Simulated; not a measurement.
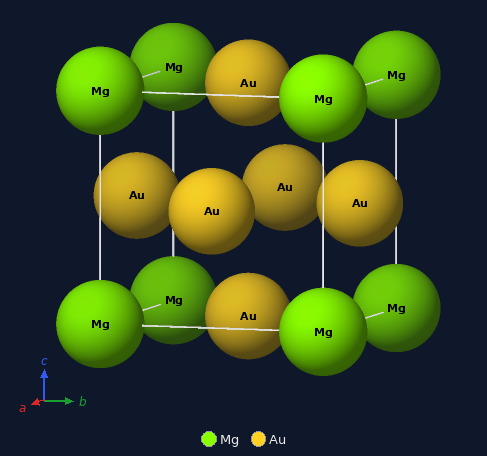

Shown here is a spheres-only view of the crystal, taken slightly off an axis. The wireframe shows the conventional unit cell. Cell: a = 4.11 Å, b = 4.11 Å, c = 4.11 Å, α = 90.00°, β = 90.00°, γ = 90.00°.

Provenance: a structure listed in the Materials Project. Earlier steps of the study may have refined or changed the cell and positions. A calculation with the program used it as input.

**Caption:**

Formula: MgAu₃. It takes space group Pm-3m (No. 221) on a primitive cubic lattice. This arrangement goes by the name Cu₃Au (L1₂) type. The cell comprises 1 formula unit: 1 Mg, 3 Au. About every Mg there are twelve Au in a cuboctahedral arrangement at about 2.9 Å. Each Au atom is coordinated by eight Au and four Mg in a cuboctahedral arrangement (about 2.9 Å to Au, 2.9 Å to Mg).

Run with DFT r2SCAN, scalar-relativistic, plane waves, PAW and these settings: a kinetic-energy cutoff of 500 eV, 10×10×10 k-mesh, Gaussian smearing of 0.1 eV, no spin polarisation.

**What does the calculation say: metal or gapped?**

A metal: bands cross the Fermi level.

**Give the Bader charge of each element.**

Mg +1.65 e; Au -0.55 e.

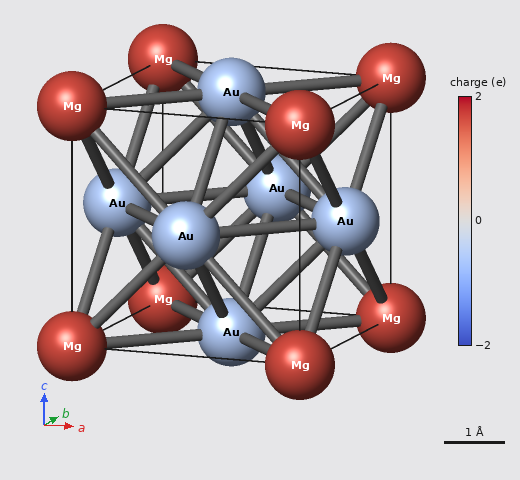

The atoms coloured by those charges. The run's cell of 4 atoms is drawn.

**Can this geometry be taken as optimised?**

Yes. All forces vanish to within 0.01 eV/Å. The pressure is 0.0 GPa, close to zero.

Timing: the r2SCAN single point behind this (4 atoms in its input) took 72 s on one thread of Arm Neoverse V1. The command was `dft run input.yaml --threads 1 --pin off --max-ram 2560MiB --backend cpu --events-out ev --progress --plain --runs-dir out`. The host was shared with other jobs. The program was a development build.
